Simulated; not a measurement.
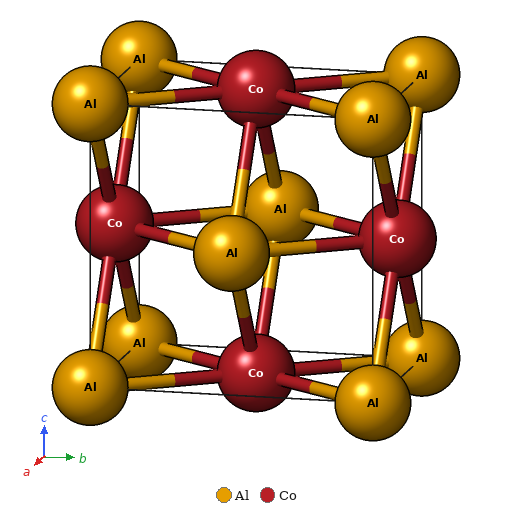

System: AlCo, space group Pm-3m (No. 221). The picture shows the cell.

Structure:
```xyz
4
Lattice="-2.8519 0.0000 0.0000 0.0000 2.8519 2.8519 0.0000 2.8519 -2.8519" Properties=species:S:1:pos:R:3 pbc="T T T"
Al    0.0000    0.0000    0.0000
Al    0.0000    2.8519    0.0000
Co   -1.4260    1.4260    1.4260
Co   -1.4260    1.4260   -1.4260
```

Displacement pattern for amplitude 1 (x, y, z for each atom, in the order of the cell):
```csv
atom,x,y,z
Al1,0.00,0.00,0.84
Al2,0.00,0.00,-0.84
Co3,0.00,1.00,0.00
Co4,0.00,-1.00,0.00
```

How it was computed, with an electronic-structure code: a normal mode of the cell frozen into a crystal at growing amplitude, by plane-wave density functional theory with PAW datasets, free energies less that of the undisturbed cell, pressure positive in compression; scalar-relativistic. Level: PBE, no spin polarisation.

wave cutoff 420 eV; k mesh 22×16×16; occupations Gaussian; smearing width 0.15 eV; k shift (0, 0, 0) (mesh steps); start relaxed.

The points at mode amplitude −0.225, −0.075, 0.15 and 0.3 follow from computed ones by symmetry.

Describe the result: the energy change, force along the mode and pressure against mode amplitude. The mode amplitude takes the values −0.3000, −0.2250, −0.1500, −0.0750, 0.0000, 0.0375, 0.0750, 0.1125, 0.1500, 0.1875, 0.2250, 0.2625, 0.3000 Å.

The energy rises on both sides of the starting structure, which is therefore the lowest of these points. The energy change is 1046.7 meV/cell at mode amplitude −0.3000 Å and 1046.7 meV/cell at 0.3000 Å; the lowest computed point is at mode amplitude 0.0000 Å (0.0 meV/cell), in a single well. The force along the mode falls from 8.2 eV/Å at mode amplitude −0.3000 Å to −8.2 eV/Å at 0.3000 Å, and changes sign near 0.000 Å. The pressure goes from 8.138 GPa at mode amplitude −0.3000 Å to 8.138 GPa at 0.3000 Å, not monotonically, with a low of 0.037 GPa at 0.0000 Å.

```csv
"mode amplitude, largest move (Å)",energy change (meV/cell),force along the mode (eV/Å),pressure (GPa)
-0.3000,1046.7,8.2,8.138
-0.2250,549.0,5.3,4.281
-0.1500,233.0,3.2,1.821
-0.0750,56.5,1.5,0.465
0.0000,0.0,0.0,0.037
0.0375,14.0,-0.8,0.143
0.0750,56.5,-1.5,0.465
0.1125,128.9,-2.3,1.017
0.1500,233.0,-3.2,1.821
0.1875,371.7,-4.2,2.899
0.2250,549.0,-5.3,4.281
0.2625,770.9,-6.6,6.009
0.3000,1046.7,-8.2,8.138
```

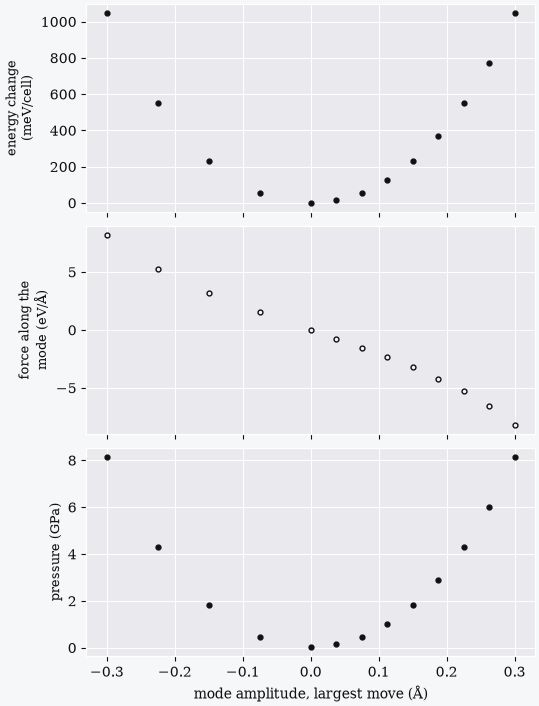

Keep in mind: no spin polarisation, a magnetic state may lie lower.

Timing: 9 of the runs behind this (PBE single point; inputs of 4 atoms) took 27 to 57 s of wall time each (median 42 s), on 2 threads of AMD EPYC 7571. Launch command: `dft run input.yaml --threads 2 --pin off --max-ram 5120MiB --backend cpu --events-out ev --progress --plain --runs-dir out`. The hosts were shared, and the program was a development build.
